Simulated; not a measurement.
```cif
data_structure
_symmetry_space_group_name_H-M 'P 1'
_symmetry_Int_Tables_number 1
_cell_length_a 2.8822
_cell_length_b 4.7057
_cell_length_c 2.8822
_cell_angle_alpha 90.000
_cell_angle_beta 120.000
_cell_angle_gamma 90.000
_cell_volume 33.85
loop_
_atom_site_label
_atom_site_type_symbol
_atom_site_fract_x
_atom_site_fract_y
_atom_site_fract_z
_atom_site_occupancy
Ti1 Ti 0.04811 0.00000 0.00000 1
Al1 Al 0.24798 0.50000 0.66667 1
```

Space group Pm; a structure from a database of computed crystals, not necessarily the ambient phase; changed on purpose from its base cell (mode 4 frozen in at -0.240 Å, equal normal strain along x, y and z +0.0250); not relaxed (largest force 0.7 eV/Å); computed pressure about −6 GPa in this cell; computed without spin polarisation.

Level of theory: DFT LDA, scalar-relativistic, plane waves, PAW.

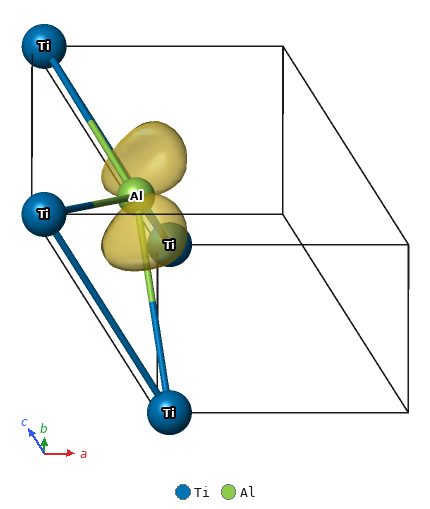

TiAl. Isosurface of the electron localisation function at 0.75 (yellow), seen at an oblique angle. Only the valence region is drawn (cores and ρ < 0.01 e/Å³ removed). Sticks mark near contacts.

Q: Describe the localisation domains.

A: The ELF exceeds this value in two pockets between the atoms, centred on no nucleus (multi-centre or interstitial), counted in one cell of 2 atoms. Any copies at cell faces, edges or corners count once. Profiles from the grid: Ti–Al (2.71 Å): the ELF is about 0.40 at the midpoint. Ti–Ti (2.88 Å): the ELF is about 0.25 at the midpoint: no shared electron pair shows on this line.

The LDA single point behind this (2 atoms in its input) took 27 s (wall time) on one thread of Intel Xeon 6975P-C (Granite Rapids), with a peak memory of 0.94 GiB. The command was `dft run input.yaml --threads 1 --pin off --max-ram 2048MiB --backend cpu --events-out ev --progress --plain --runs-dir out`. The host was shared, and the program was a development build.
